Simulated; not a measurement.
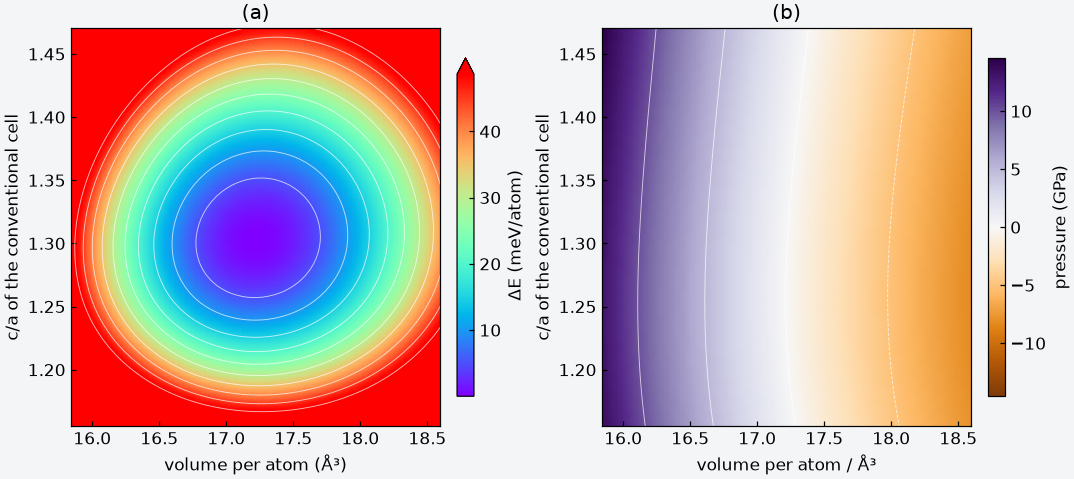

NiTe (P6_3/mmc, No. 194; 4 atoms in the cell). 
- The energy is mapped over volume and the cell's shape.
- The first coordinate is: volume per atom; the second: c/a of the conventional cell.
- Nothing is relaxed (symmetry fixes all fractional coordinates).
- Grid: 7 × 7 points.
- Points are written as (first, second).
- All energies are given in meV/atom relative to the lowest grid point.
- The runs have no spin polarisation; a magnetic state may lie lower.
- All numbers below come from an electronic-structure code, DFT LDA, scalar-relativistic, plane waves, PAW. Settings: cutoff 520 eV, k-mesh 15×15×10 in the order of the run's cell vectors, gaussian smearing 0.15 eV, no spin polarisation.

Panel (a) is the energy; panel (b) is the computed pressure, in GPa.

In the figure: a smooth colour map with a few white contour lines, one colour for all values above the top of the scale. Between grid points the surface is interpolated.

Question: How does the pressure vary over the map, and what is it at the lowest grid point?

Answer: It runs from −8.2 GPa at (18.60 Å³, 1.252) to 14.6 GPa at (15.84 Å³, 1.470). At the lowest grid point, (17.22 Å³, 1.303), it is 0.0 GPa. The pressure is minus the slope of the energy with volume, so it vanishes at the true minimum, which need not be a grid point.

The run behind this (4 atoms in its input) took 18 min of wall time on 4 threads of Arm Neoverse N1. Launch command: `dft run input.yaml --threads 4 --pin off --max-ram 8192MiB --backend cpu --events-out ev --progress --plain --runs-dir out`. The host was shared with other jobs. The program was a development build.
